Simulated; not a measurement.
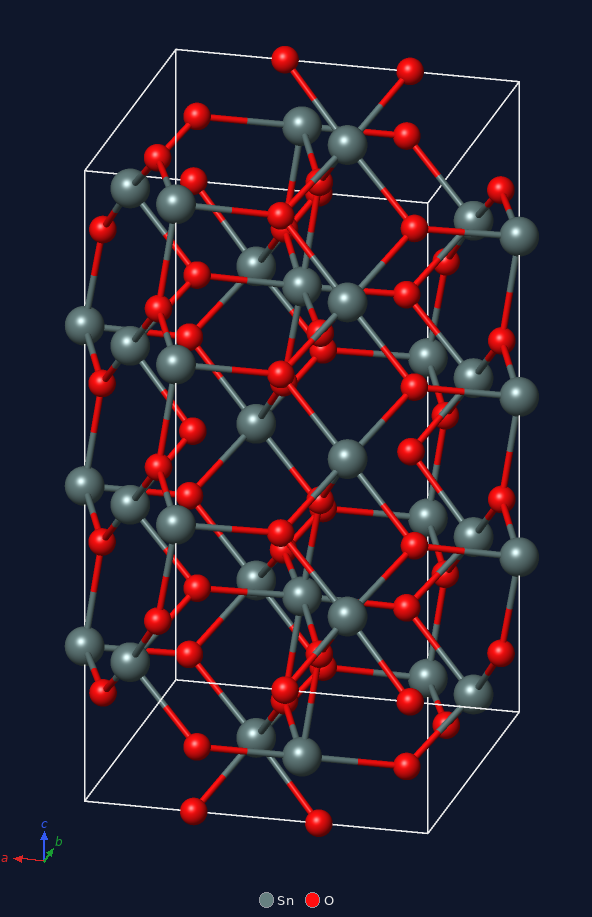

The image is a ball-and-stick drawing of a crystal, viewed from a general direction. The edges of the drawn cell (a repeat of the simulation cell) are marked.

The lattice constants are a = 6.83 Å, b = 6.83 Å, c = 12.95 Å, α = 90.00°, β = 90.00°, γ = 90.00°.

Sticks mark O–Sn up to 2.61 Å (cut-off distances).

The composition is Sn7O16.

To which atoms is each Sn bonded?

Answer. Six O in a distorted octahedral arrangement at about 2.0 to 2.1 Å.

How far does the bonding extend?

Answer. The bonds build a three-dimensional framework.

Starting structure: a structure listed in the Materials Project, repeated into a supercell with a point defect put in. The atoms were relaxed in a fixed cell with the program, DFT PBE, scalar-relativistic, plane waves, PAW.

The PBE relaxation behind this (23 atoms in its input) needed 3.5 min of wall time on 8 threads of Arm Neoverse V2, with a peak memory of 2.1 GiB. The host was shared with other jobs. The program was a development build.
